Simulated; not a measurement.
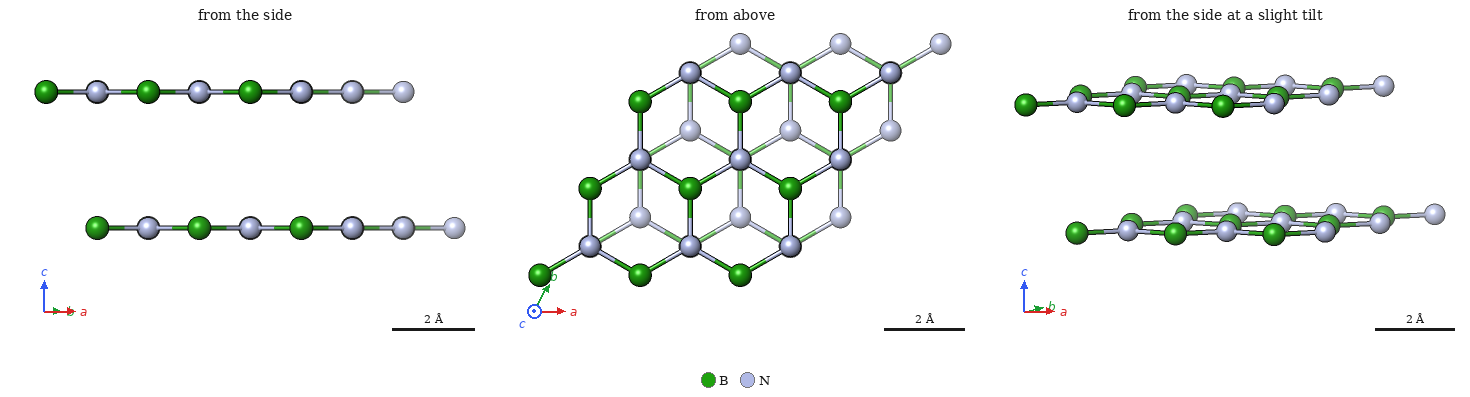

A ball-and-stick picture of a periodic sheet, seen from the side, from above and from the side at a slight tilt. The surface normal points up in side views; the vacuum is left out. 3×3 cells are drawn in the plane, with atoms at the edges repeated.

The cell holds 2 B, 2 N.

What do the upper and lower surfaces expose?

Answer. The top face ends in B and N, the bottom face in B and N. The two faces are alike.

Give the thickness from the bottom atom to the top atom.

Answer. About 3.3 Å from the lowest to the highest atom.

Give the sequence of planes from the top.

Answer. Two planes: BN / BN.

How do the atoms link up?

Answer. Each B has three N in a trigonal planar arrangement at about 1.4 Å. The neighbours of N are three B in a trigonal planar arrangement at about 1.4 Å. The contacts within bonding distance build BN layers parallel to the surface.

The starting point was a structure based on an entry of the Materials Project, from which a slab or single sheet was cut. The atoms were relaxed in a fixed cell with DFT PBE+D3(BJ), scalar-relativistic, plane waves, PAW.

Cost: the PBE+D3(BJ) relaxation behind this (4 atoms in its input) took 49 s (wall time) on one thread (processor not recorded). Launch command: `dft run input.yaml --threads 1 --pin off --max-ram 3072MiB --backend cpu --events-out ev --progress --plain --runs-dir out`. The program was a development build.
